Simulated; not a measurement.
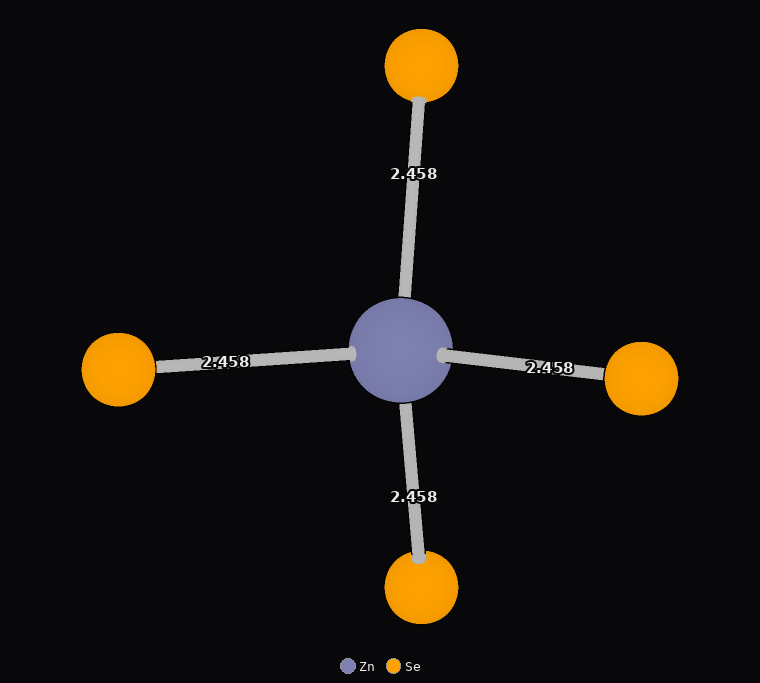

The surroundings of site Zn1 (at 0.500, 0.500, 0.500) in ZnCdSe2 (P-4m2, No. 115), with bond lengths in Å.

Source of the atomic positions: coordinates from a relaxation with the program, DFT, PBEsol, plane waves, PAW.

```yaml
crystal:
  lattice:
    - [4.12366, 0.00000, 0.00000]
    - [0.00000, 4.12366, 0.00000]
    - [0.00000, 0.00000, 5.90511]
  atoms:
    - { symbol: Zn, position: [0.50000, 0.50000, 0.50000] }
    - { symbol: Cd, position: [0.00000, 0.00000, 0.00000] }
    - { symbol: Se, position: [0.00000, 0.50000, 0.72671] }
    - { symbol: Se, position: [0.50000, 0.00000, 0.27329] }
```

Bond valence s = exp((R0 − d)/b), R0 fitted to published crystal structures with b = 0.37 Å; R0 in Å: Zn2+–Se 2.221.

### Calculate the bond-valence sum of Zn1 from the bonds drawn.

4 × 0.527 = 2.11 v.u., against a formal valence of 2: overbonded (bonds short for this ion) by 0.11.

Further R0 (Å): Cd2+–Se 2.372.

### And over the whole structure?

| site | x, y, z | formal valence | bond-valence sum | difference |
| --- | --- | --- | --- | --- |
| Zn1 | 0.500, 0.500, 0.500 | +2 | 2.11 | 0.11 |
| Cd1 | 0.000, 0.000, 0.000 | +2 | 2.07 | 0.07 |
| Se1 | 0.000, 0.500, 0.727 | −2 | 2.09 | 0.09 |

These sums include all anions within 5 Å. The global instability index (root mean square of the differences over all atoms) is 0.09 v.u.: little strain.

Run time: the PBEsol relaxation behind this (4 atoms in its input) needed 15 s of wall time on 2 threads of Intel Xeon 6975P-C (Granite Rapids), with a peak memory of 0.47 GiB. Command: `dft run input.yaml --threads 2 --pin off --max-ram 2211MiB --backend cpu --events-out ev --progress --plain --runs-dir out`. The host was shared with other jobs. The program was a development build.
